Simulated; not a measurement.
# Zn (P-1) in the unnamed code: convergence with k mesh

Aim: find how far k mesh must go before the results for Zn settle, at r2SCAN. This setting moves, with any that are tied to it; all else stays.

Everything below comes from runs of the unnamed code. Logs are shortened: lines on timing, memory, paths and dates and some standing lists are left out, and cuts for length are marked.

### 1 The crystal as given

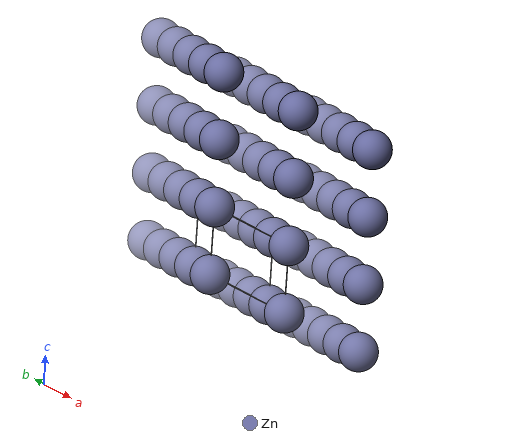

The structure, seen slightly off an axis (zinc blue).

### 2 With k mesh 3 × 4 × 4

File input.yaml:

```yaml
crystal:
  lattice:
    - [-1.59358157, 1.77661514, 1.74602158]
    - [1.50392065, -1.5066388, 1.38638431]
    - [1.54411154, 1.45716877, -1.47604523]
  atoms:
    - { symbol: Zn, position: [0.0, 0.0, 0.0] }
hamiltonian:
  xc: r2scan
  pseudopotentials: { kind: paw, source: jth }
kpoints:
  mp_grid: { grid: [3, 4, 4] }
scf:
  occupations: { method: gaussian, width: 0.05 }
output:
  forces: true
  stress: true
  eigenvalues: true
```

Potentials or basis: JTH PAW.

On the command line:

```console
$ dft run input.yaml --threads 2 --pin off --max-ram 5632MiB --backend cpu --events-out ev --progress --plain --runs-dir out
```

Output:

```text
Warning: the checks of this Zn dataset prove no rule for summing its radial tables, as where they were carried onto another mesh than they were made on, and Gregory's rule is taken, under which a leading mesh point left out moves its sums only by what lay on the interval it spanned. That does not make them correct, and they differ from Quantum ESPRESSO's on this file; a re-export a fraction of a mesh step off can move them. hamiltonian.pseudopotentials.radial_quadrature: simpson_from_first_knot sums it by `pw.x`'s rule; on a PAW file no value gives `pw.x`'s numbers. What more to know: hamiltonian.pseudopotentials.radial_quadrature, in the input reference
Warning: RAYON_NUM_THREADS=2 ignored (pool sized by the plan → 2); use --threads N
Engine: dft, aarch64-unknown-linux-gnu
Pseudopotentials: kind: paw
Pseudopotential: Zn, paw, valence charge 12, recommended cutoff 1080 eV (normal), Zn.paw
Functional definition: r2SCAN
  parameter k0 = 0.174
  parameter k1 = 0.065
  parameter a1 = 4.9479
  exchange = r2scan_x(k0 = k0, k1 = k1, a1 = a1)
  correlation = r2scan_c
Crystal: 1 atoms, lattice volume = 15.311 Å³
Basis set: ecut = 1080 eV, 1231 PW (Γ), exchange–correlation on 160×144×144 points (64 copies of the dense FFT grid, shifted against one another)
Bands: 10, of which v1, the nominal top of the filled ones, is band 6 counted from 1 (5 counted from 0)
Symmetry: 2 space group operations
Space group: P-1 (ITA 2), of the structure as read, at distance tolerance 2.5e-5 Å
k-points: 26 of 48
Non-local potential: Zn, projectors of the file, l = 0: 2, l = 1: 2, l = 2: 2
PAW form: soft (Blöchl's): semilocal exchange-correlation on the pseudo side does not see the compensation charge
PAW frozen core: Zn, regenerated for the run's functional (the file was generated under x = pbe(κ = 0.804, μ = 0.2195149727645171), c = pbe(β = 0.06672455060314922))
PAW one-centre angular grid: Zn, 590 points (default); XC on 160 Gauss nodes
Initial density: superposition of atomic densities (chi_scale 0.1, normalization cell)
Initial wavefunctions: pseudopotential atomic-orbital guess
Functional: x = r2scan, c = r2scan; τ floored in thin density (d = 2e-4 eV/Å³)
iter 1 solved again at ethr=1.27e-3 eV; its pass at ethr=3.10e-3 eV (dr2=1.52e-1 eV) is discarded
SCF iter   1: F=—  HF=-3324.074138 eV  |F-HF|=—  |Δ(HF+E_count)|=         —  Δρ=3.06e-2  dr2=1.53e-1  dr2_τ=7.38e-4  ethr=1.27e-3  ⟨swp⟩=1.4  Hψ=3206  notcnv=0
preconditioner: auto → none  [insulator: Δε(μ)=0.088 eV  Ē_g=17.610 eV  σ=0.050 eV  W_gap=0.78  n_scr=2 (ndim 8)  ℏωp=32.9 eV  f_vac=0.000  D(μ)=0.60/eV (n_scr^D=2)  ε∞_Penn≈4.5]
SCF iter   2: F=—  HF=-3324.082369 eV  |F-HF|=—  |Δ(HF+E_count)|=   8.23e-3  Δρ=1.38e-2  dr2=1.10e-2  dr2_τ=1.46e-3  ethr=1.27e-3  ⟨swp⟩=3.0  Hψ=583  notcnv=0
SCF iter   3: F=—  HF=-3324.083219 eV  |F-HF|=—  |Δ(HF+E_count)|=   8.49e-4  Δρ=8.21e-3  dr2=1.09e-2  dr2_τ=2.08e-4  ethr=9.21e-5  ⟨swp⟩=3.3  Hψ=811  notcnv=0
SCF iter   4: F=—  HF=-3324.085877 eV  |F-HF|=—  |Δ(HF+E_count)|=   2.66e-3  Δρ=1.67e-3  dr2=4.22e-4  dr2_τ=5.71e-6  ethr=9.07e-5  ⟨swp⟩=3.8  Hψ=564  notcnv=0
SCF iter   5: F=—  HF=-3324.086144 eV  |F-HF|=—  |Δ(HF+E_count)|=   2.67e-4  Δρ=1.78e-4  dr2=3.39e-6  dr2_τ=2.07e-7  ethr=3.51e-6  ⟨swp⟩=2.7  Hψ=501  notcnv=0
SCF iter   6: F=—  HF=-3324.086153 eV  |F-HF|=—  |Δ(HF+E_count)|=   9.19e-6  Δρ=3.59e-5  dr2=5.19e-8  dr2_τ=5.22e-9  ethr=8.33e-10  ⟨swp⟩=11.0  Hψ=2290  notcnv=0
SCF iter   7: F=-3324.086153 eV  HF=-3324.086153 eV  |F-HF|=7.24e-10  |Δ(HF+E_count)|=   2.09e-8  Δρ=5.36e-6  dr2=1.15e-9  dr2_τ=8.31e-10  ethr=4.32e-10  ⟨swp⟩=5.0  Hψ=1318  notcnv=0
SCF 1 converged in 7 iterations: F = -3324.086153 eV  dr2 = 1.15e-9
SCF converged after 7 iterations
Free energy (F): -3324.086153 eV
Harris-Foulkes:  -3324.086153 eV  (|F-HF|=7.24e-10)
Internal energy: -3324.084929 eV  (E = F + TS)
E sigma→0 (E₀):  -3324.085541 eV
Entropy (-TS):   -0.001224 eV (-1.224 meV/atom)
Fermi energy:    12.679334 eV
--- Per-component energies (eV) ---
  E_band       = 62.475619
  E_kinetic    = 177.000951
  E_local      = -1505.046887  (includes V_loc(G=0)·N_el)
  E_nonlocal   = 504.201780
  E_hartree    = 384.574364
  E_xc         = -43.308084
  E_vxc        = -58.911854  (∫ρ·V_xc dr)
  E_paw        = -1639.613692  (= ΣΔE_a)
  E_vpaw       = 172.601405  (= ΣTr[D̂ρ^β])
  E_aug_tail   = 0.000139  (compensation charges beyond the density's cutoff)
  E_vtau       = 3.481306  (kinetic-family band-sum trace: ∫τ·v_τ [+ j·A + Jᵃ·Aᵃ] dr)
  E_ewald      = -1201.720091
  E_core_change = -0.173408  (= ΣΔE_core)
  E_smearing   = -0.001224  (= −TS)
  E_closure    = -0.000000  (closes the sum)
  Σ components = -3324.086153   (vs F -3324.086153, Δ=0.00e0)
--- Forces (eV/Å), atoms counted from 1 ---
  atom   1  Zn     0.00000000     0.00000000     0.00000000
  max |Σ_I F_I| component: 0.00e0 eV/Å
--- Stress (GPa, compression-positive) ---
       -9.028896       1.198509       2.558567
        1.198509      -0.118469       0.685093
        2.558567       0.685095       3.250994
  P = ⅓ Tr σ = -1.9655 GPa (-19.655 kbar)
--- Band table (eV; the first three rows and the last of 26) ---
  k-point 0: bands = ["1.6081", "4.1341", "4.3149", "4.7511", "4.9973", "5.0418", "27.5277", "31.1522", "32.5140", "32.7094"]
  k-point 1: bands = ["3.3878", "4.2702", "4.6802", "4.8346", "4.9507", "5.0198", "21.5920", "23.8032", "27.7720", "31.3833"]
  k-point 2: bands = ["3.7213", "4.0843", "4.9688", "5.0053", "5.3224", "9.8258", "11.9706", "21.7148", "25.8802", "29.0934"]
  k-point 25: bands = ["4.2493", "4.4052", "4.5498", "4.6399", "4.9147", "6.8370", "20.0487", "20.7151", "25.4496", "27.0866"]
```

Run time: 3 s. Hardware: 2 threads of Arm Neoverse V1, shared host; peak memory 0.48 GiB.

What came out:

```yaml
Free_energy: -3324.0862 eV
Pressure: -2.0 GPa
Band_gap_on_the_k_mesh: none (metal or under the smearing width)
```

### 3 With k mesh 4 × 5 × 5

input.yaml, as its differences from that of step 2:

```diff
@@ -11,3 +11,3 @@
 kpoints:
-  mp_grid: { grid: [3, 4, 4] }
+  mp_grid: { grid: [4, 5, 5] }
 scf:
```

Potentials or basis: JTH PAW.

On the command line:

```console
$ dft run input.yaml --threads 2 --pin off --max-ram 5632MiB --backend cpu --events-out ev --progress --plain --runs-dir out
```

Run time: 4.1 s. Hardware: 2 threads of Arm Neoverse V1, shared host; peak memory 0.5 GiB.

What came out:

```yaml
Free_energy: -3324.0104 eV
Pressure: -3.0 GPa
Band_gap_on_the_k_mesh: none (metal or under the smearing width)
```

### 4 With k mesh 5 × 6 × 6

input.yaml, as its differences from that of step 3:

```diff
@@ -11,3 +11,3 @@
 kpoints:
-  mp_grid: { grid: [4, 5, 5] }
+  mp_grid: { grid: [5, 6, 6] }
 scf:
```

On the command line:

```console
$ dft run input.yaml --threads 2 --pin off --max-ram 5632MiB --backend cpu --events-out ev --progress --plain --runs-dir out
```

Wall time 5.4 s (2 threads of Arm Neoverse V1, shared host); peak memory 0.53 GiB.

Results:

```yaml
Free_energy: -3324.0660 eV
Pressure: -2.5 GPa
Band_gap_on_the_k_mesh: none (metal or under the smearing width)
```

### 5 With k mesh 6 × 7 × 7

input.yaml, as its differences from that of step 4:

```diff
@@ -11,3 +11,3 @@
 kpoints:
-  mp_grid: { grid: [5, 6, 6] }
+  mp_grid: { grid: [6, 7, 7] }
 scf:
```

On the command line:

```console
$ dft run input.yaml --threads 2 --pin off --max-ram 5632MiB --backend cpu --events-out ev --progress --plain --runs-dir out
```

Run time: 7.6 s. Hardware: 2 threads of Arm Neoverse V1, shared host; peak memory 0.58 GiB.

What came out:

```yaml
Free_energy: -3324.0169 eV
Pressure: -2.2 GPa
Band_gap_on_the_k_mesh: none (metal or under the smearing width)
```

### 6 With k mesh 8 × 9 × 9

input.yaml, as its differences from that of step 5:

```diff
@@ -11,3 +11,3 @@
 kpoints:
-  mp_grid: { grid: [6, 7, 7] }
+  mp_grid: { grid: [8, 9, 9] }
 scf:
```

Potentials or basis: JTH PAW.

On the command line:

```console
$ dft run input.yaml --threads 2 --pin off --max-ram 5632MiB --backend cpu --events-out ev --progress --plain --runs-dir out
```

Run time: 15 s. Hardware: 2 threads of Arm Neoverse V1, shared host; peak memory 0.68 GiB.

The run converged. Its results:

| Item | Value |
| --- | --- |
| Free energy | -3324.0541 eV |
| Pressure | -2.3 GPa |
| Band gap on the k mesh | none (metal or under the smearing width) |

### 7 With k mesh 10 × 11 × 11

input.yaml, as its differences from that of step 6:

```diff
@@ -11,3 +11,3 @@
 kpoints:
-  mp_grid: { grid: [8, 9, 9] }
+  mp_grid: { grid: [10, 11, 11] }
 scf:
```

On the command line:

```console
$ dft run input.yaml --threads 2 --pin off --max-ram 5632MiB --backend cpu --events-out ev --progress --plain --runs-dir out
```

It took 26 s on 2 threads of Arm Neoverse V1, shared host; peak memory 0.82 GiB.

The run converged. Its results:

| Property | Result |
| --- | --- |
| Free energy | -3324.0395 eV |
| Pressure | -2.2 GPa |
| Band gap on the k mesh | none (metal or under the smearing width) |

### 8 With k mesh 12 × 14 × 14

input.yaml, as its differences from that of step 7:

```diff
@@ -11,3 +11,3 @@
 kpoints:
-  mp_grid: { grid: [10, 11, 11] }
+  mp_grid: { grid: [12, 14, 14] }
 scf:
```

On the command line:

```console
$ dft run input.yaml --threads 2 --pin off --max-ram 5632MiB --backend cpu --events-out ev --progress --plain --runs-dir out
```

Wall time 50 s (2 threads of Arm Neoverse V1, shared host); peak memory 1.1 GiB.

It converged, with:

- Free energy: -3324.0438 eV
- Pressure: -2.3 GPa
- Band gap on the k mesh: none (metal or under the smearing width)

### 9 With k mesh 15 × 17 × 17

input.yaml, as its differences from that of step 8:

```diff
@@ -11,3 +11,3 @@
 kpoints:
-  mp_grid: { grid: [12, 14, 14] }
+  mp_grid: { grid: [15, 17, 17] }
 scf:
```

Potentials or basis: JTH PAW.

On the command line:

```console
$ dft run input.yaml --threads 2 --pin off --max-ram 5632MiB --backend cpu --events-out ev --progress --plain --runs-dir out
```

Wall time 91 s (2 threads of Arm Neoverse V1, shared host); peak memory 1.6 GiB.

It converged, with:

```yaml
Free_energy: -3324.0428 eV
Pressure: -2.3 GPa
Band_gap_on_the_k_mesh: none (metal or under the smearing width)
```

### 10 With k mesh 18 × 20 × 20

input.yaml, as its differences from that of step 9:

```diff
@@ -11,3 +11,3 @@
 kpoints:
-  mp_grid: { grid: [15, 17, 17] }
+  mp_grid: { grid: [18, 20, 20] }
 scf:
```

On the command line:

```console
$ dft run input.yaml --threads 2 --pin off --max-ram 5632MiB --backend cpu --events-out ev --progress --plain --runs-dir out
```

Run time: 2.5 min. Hardware: 2 threads of Arm Neoverse V1, shared host; peak memory 2.4 GiB.

It converged, with:

- Free energy: -3324.0434 eV
- Pressure: -2.4 GPa
- Band gap on the k mesh: none (metal or under the smearing width)

### 11 Summary

```csv
k mesh,"energy less the tightest run, at zero smearing (meV/atom)",pressure (GPa),SCF cycles,CPU time (s),peak memory (GiB)
3 × 4 × 4,-42.34,-1.97,7,5.8,0.48
4 × 5 × 5,33.12,-3.02,7,8.1,0.5
5 × 6 × 6,-22.55,-2.50,7,11,0.53
6 × 7 × 7,26.76,-2.20,7,15,0.58
8 × 9 × 9,-10.70,-2.28,7,29,0.68
10 × 11 × 11,3.97,-2.20,7,52,0.82
12 × 14 × 14,-0.40,-2.26,7,99,1.1
15 × 17 × 17,0.61,-2.28,7,180,1.6
18 × 20 × 20,0.00,-2.38,7,300,2.4
```

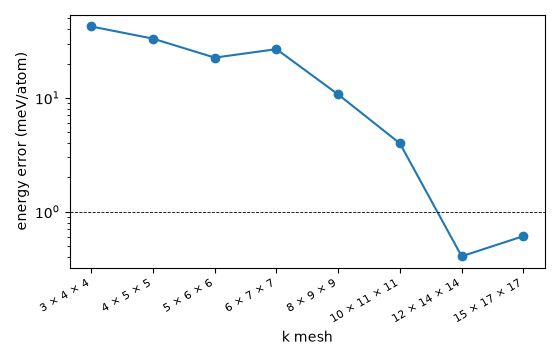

Size of the energy error against the tightest run, which is left out; errors under 0.01 meV/atom are drawn at 0.01, and the dashed line marks 1 meV/atom.

Against the tightest run, the energy stays within 1 meV/atom from 12 × 14 × 14 on; the pressure stays within 0.1 GPa from 15 × 17 × 17 on. Meshes of other sizes hit other points, so gaps and Fermi surfaces needn't settle smoothly. The tightest run that finished is the yardstick and may itself not be fully converged.
